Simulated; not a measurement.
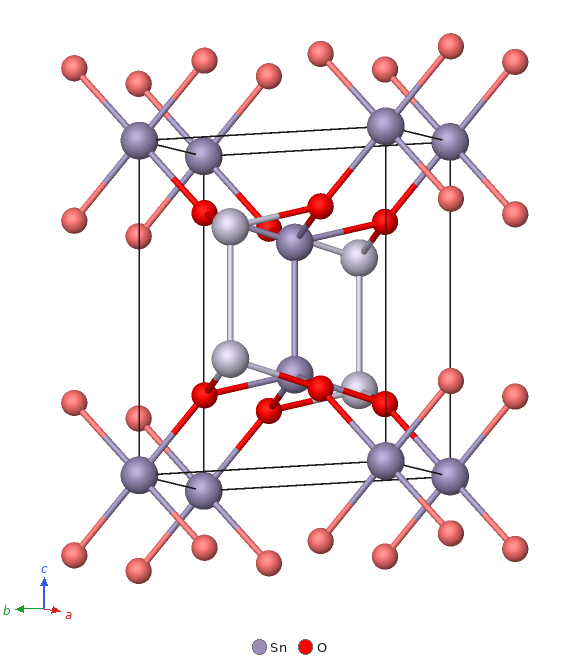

Ball-and-stick representation of a periodic structure, projected from a general direction. Lines trace the edges of the conventional unit cell. Bonds that leave the box are completed with the atoms at their other ends, in fainter colours. Cell: a = 2.965 Å, b = 5.568 Å, c = 6.838 Å, α = 90.00°, β = 90.00°, γ = 90.00°.

What is this?

- The formula is Sn3O4.
- Its lattice is primitive orthorhombic, its space group Pmmm (No. 47).
- The cell comprises 1 formula unit: 3 Sn, 4 O.
- By the bonds in the drawing, the coordination numbers are Sn 4 to 5 (mean 4.7) and O 3. Some metal-metal contacts may not be counted.

Its origin is a structure listed in the Materials Project. It was relaxed at fixed volume with DFT PBE, scalar-relativistic, plane waves, PAW.

At this level of theory the run's own cell isn't at rest (compressed, at 14 GPa), so its distances can differ from those at equilibrium, the more so the softer the solid.

The PBE fixed-volume relaxation behind this (14 atoms in its input) took 3.4 min on 4 threads of Intel Xeon at 2.5 GHz (Skylake/Cascade Lake), with a peak memory of 1.3 GiB. The host was shared with other jobs. The program was a development build.
